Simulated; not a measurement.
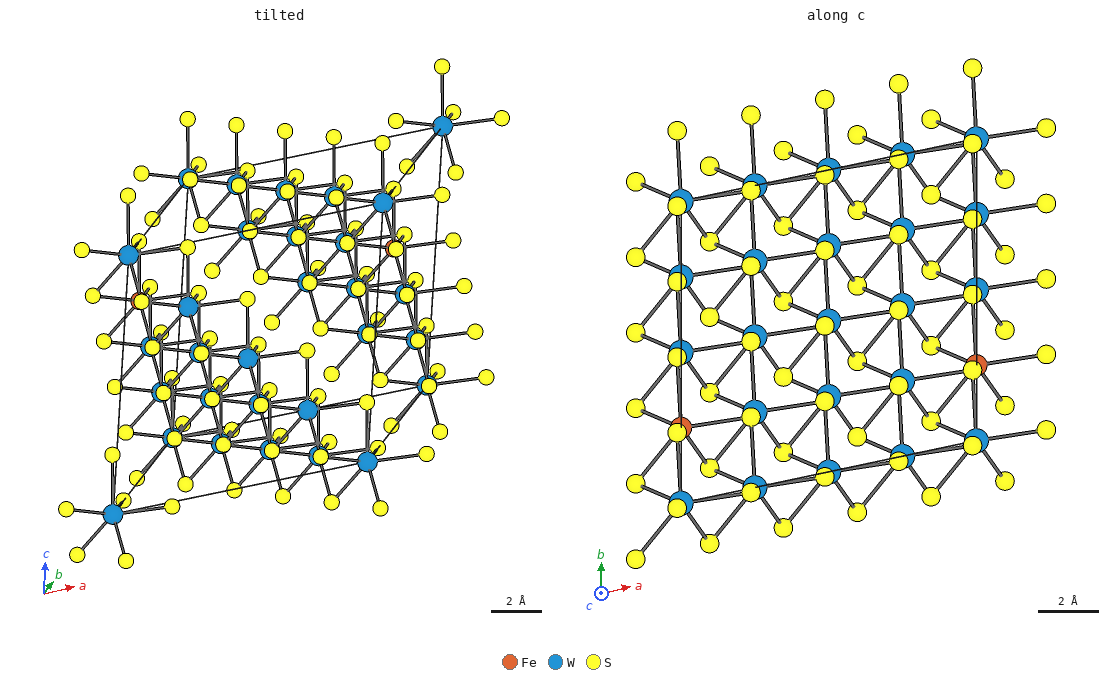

A ball-and-stick rendering, viewed slightly off an axis and along the c axis. Atoms at the boundary of the simulation cell (the box) are drawn once for each face, edge or corner they touch. Some neighbours outside the box are added. Cell: a = 10.491 Å, b = 10.491 Å, c = 10.491 Å, α = 74.85°, β = 74.85°, γ = 74.85°.

Chemical formula FeW15S32. The structure has R3m (No. 160) symmetry and a rhombohedral (trigonal R) lattice. The cell has 48 atoms, namely 1 Fe, 15 W, 32 S. Each Fe has six S in a trigonal prismatic arrangement at about 2.4 Å. The neighbours of W are six S in a trigonal prismatic arrangement at about 2.4 Å. Some metal-metal contacts may not be counted. Counting atoms within bonding range gives coordination numbers of S 3. Some metal-metal contacts may not be counted. The contacts within bonding distance build FeW15S32 layers parallel to (111).

Source of the structure: a structure listed in the Materials Project, repeated into a supercell with a point defect put in. Earlier steps of the study may have refined or changed the cell and positions. It was set up as input for a calculation with the program.
